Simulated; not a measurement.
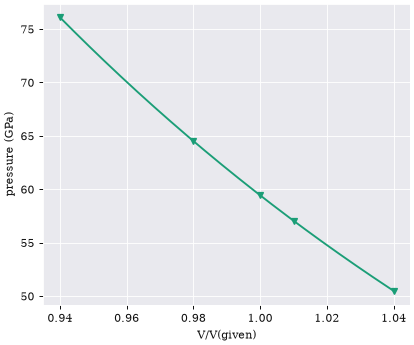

The picture above shows the pressure against V/V(given).

Method: periodic Kohn-Sham DFT of a crystal at fixed atoms, scaled to the stated factor times the given cell; pressure positive in compression, energy less spherical unpolarised free atoms. Level: PBEsol.

### For which of these solids was it computed?
A. NbC, Fm-3m (No. 225), 10.6 Å³/atom
B. Hf, P6_3/mmc (No. 194), 22.4 Å³/atom
C. NaCl, Pm-3m (No. 221), 11.7 Å³/atom

C, NaCl: pressure from 50.5 GPa to 76.1 GPa. The others give: Hf, pressure from −7.4 GPa to 3.3 GPa; NbC, pressure from −7.4 GPa to 37.4 GPa.

For Hf, limits of the calculation: field gradient without spin-orbit coupling on heavy atoms; no gap: field gradients move with the k mesh; no spin-orbit coupling on heavy atoms; the atomic fractions, and in a volume scan the shape, are frozen while scaling, which makes layered, chain and framework solids too stiff.

For NaCl, limits of the calculation: the volumes run don't bracket the minimum of the energy, so any equilibrium value is extrapolated.

Run times: 19 timed runs behind this (inputs of 2 atoms) took 3.2 to 26 s of wall time each (median 7.8 s), on one thread of Intel Xeon Platinum 8488C (Sapphire Rapids). The hosts were shared, and the program was a development build.
